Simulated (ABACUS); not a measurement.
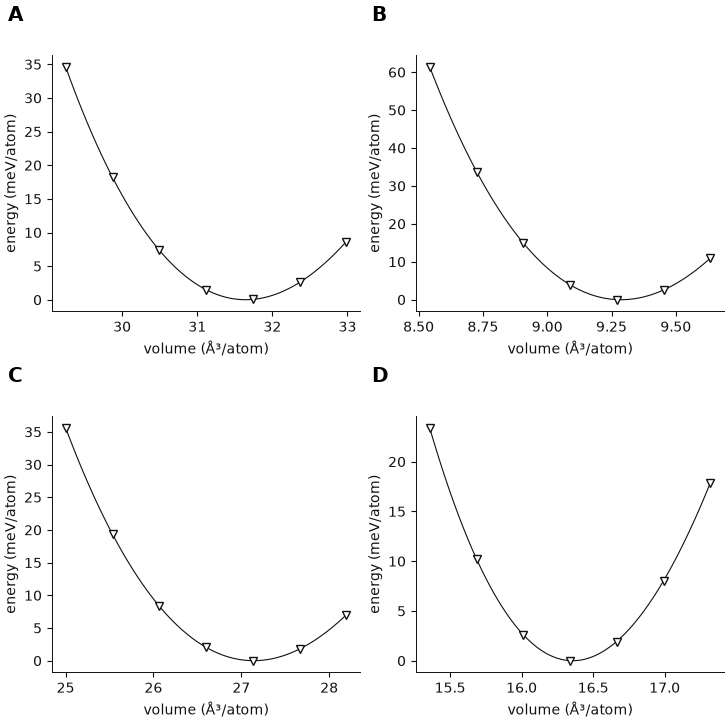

Each panel shows the energy against volume for one of these solids: Bi, Im-3m (No. 229); NbB₂, P6/mmm (No. 191); SbAs, R3m (No. 160); TiAl, P4/mmm (No. 123).

Computed with ABACUS 3.10.1: DFT in plane waves or numerical atomic orbitals with pseudopotentials, no spin polarisation; energies at scaled volumes of the given cell, shape and fractions fixed, counted from the fit's minimum, third-order Birch-Murnaghan fit. Level: PBE.

Match the panels to the solids.

A is Bi (energy from 0.05 meV/atom to 34.58 meV/atom, V0 31.64 Å³/atom, B0 52.7 GPa); B is NbB₂ (energy from 0.02 meV/atom to 61.27 meV/atom, V0 9.287 Å³/atom, B0 288 GPa); C is SbAs (energy from 0.00 meV/atom to 35.57 meV/atom, V0 27.14 Å³/atom, B0 58.6 GPa); D is TiAl (energy from 0.01 meV/atom to 23.37 meV/atom, V0 16.36 Å³/atom, B0 111 GPa).

For Bi, limits of the calculation: spin-orbit coupling left out, heavy elements.

For NbB₂, limits of the calculation: the atomic fractions, and in a volume scan the shape, are frozen while scaling, which makes layered, chain and framework solids too stiff.

For SbAs, limits of the calculation: the atomic fractions, and in a volume scan the shape, are frozen while scaling, which makes layered, chain and framework solids too stiff.

For TiAl, limits of the calculation: home made orbitals; the atomic fractions, and in a volume scan the shape, are frozen while scaling, which makes layered, chain and framework solids too stiff.

Cost: 32 timed runs behind this (PBE equation of state) needed 3.5 s to 2.3 min of wall time each (median 7.6 s), on 4 MPI ranks of various AMD EPYC and Intel Xeon processors. Launch command: `OMP_NUM_THREADS=1 mpirun -np 4 abacus > log`. The hosts were shared with other jobs, which can slow a run.
